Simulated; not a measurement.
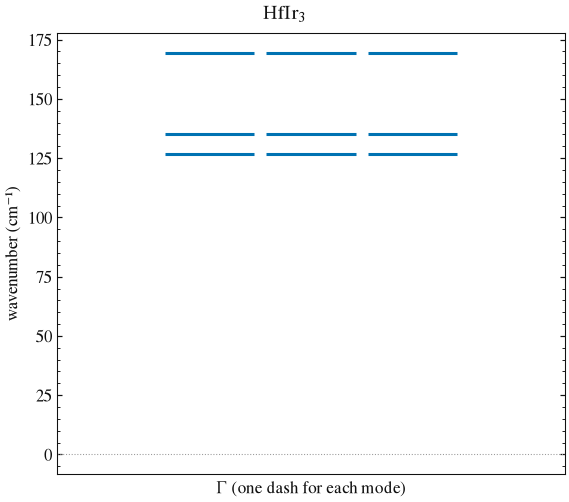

Plotted: zone-centre optical phonon frequencies (the three acoustic modes are left out) for HfIr₃, space group Pm-3m (No. 221).

Starting cell:
```cif
data_structure
_symmetry_space_group_name_H-M 'P 1'
_symmetry_Int_Tables_number 1
_cell_length_a 3.9513
_cell_length_b 3.9513
_cell_length_c 3.9513
_cell_angle_alpha 90.000
_cell_angle_beta 90.000
_cell_angle_gamma 90.000
_cell_volume 61.69
loop_
_atom_site_label
_atom_site_type_symbol
_atom_site_fract_x
_atom_site_fract_y
_atom_site_fract_z
_atom_site_occupancy
Hf1 Hf 0.00000 0.00000 0.00000 1
Ir1 Ir 0.00000 0.50000 0.50000 1
Ir2 Ir 0.50000 0.00000 0.50000 1
Ir3 Ir 0.50000 0.50000 0.00000 1
```

Computed with an electronic-structure code: harmonic phonon frequencies at the zone centre with atoms at rest in the given cell, without the long-range term of polar modes, the three translations left out, imaginary frequencies are negative; plane waves with PAW datasets, Γ-centred k mesh. Level: PBEsol, no spin polarisation.

wave cutoff 420 eV; k mesh 12×12×12; occupations Fermi–Dirac; smearing width 0.15 eV; volume relative to the relaxed cell 1.02; phonon method linear response.

This calculation gives: highest mode 169.2 cm⁻¹ and lowest optical mode 126.9 cm⁻¹.

Now the cell is compressed by 3.9 % in volume, to 14.82 Å³/atom. How do these quantities change?

The highest mode rises from 169.2 to 188.5 cm⁻¹ (+11 %) and the lowest optical mode rises from 126.9 to 140.7 cm⁻¹ (+11 %). The shift of the highest mode amounts to a Grüneisen parameter of 2.70.

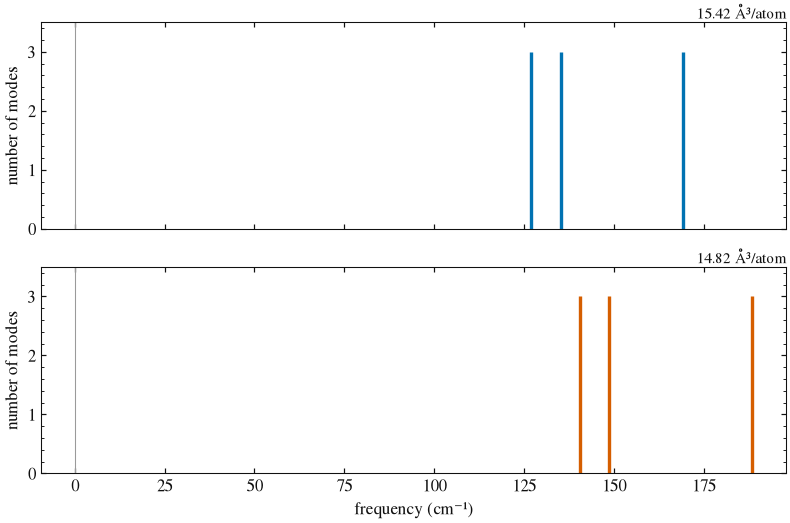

The two results together.

For both, limits of the calculation: metal sensitive to the k mesh.

Time and hardware: two timed runs behind this (PBEsol phonon) took 15 min of wall time each, on one thread of Arm Neoverse V1. Launch command: `dft run input.yaml --threads 1 --pin off --max-ram 3072MiB --backend cpu --events-out ev --progress --plain --runs-dir out`. The hosts were shared with other jobs. The program was a development build.
